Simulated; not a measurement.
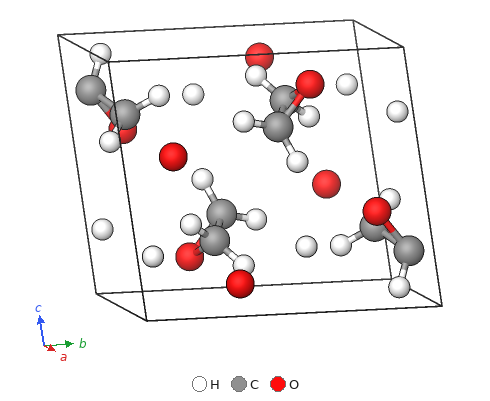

Structure drawing (ball-and-stick), viewed slightly off an axis. Thin lines show the conventional unit cell, with boundary atoms drawn in all their periodic places.

The composition is H4C2O.

Give the coordination environment of O.

Two C in a bent arrangement.

Which atoms are bonded to H?

Each H has one C.

Describe the bonded network.

The bonds build separate H4C2O groups.

It goes back to an entry, possibly a prediction, of the Crystallography Open Database. The geometry comes from a coarse first relaxation with DFT PBE+D3(BJ), scalar-relativistic, plane waves, PAW.

Time and hardware: the PBE+D3(BJ) cell relaxation behind this (28 atoms in its input) took 99 s of wall time on 4 threads of Arm Neoverse V1, with a peak memory of 1 GiB. The host was shared, and the program was a development build.
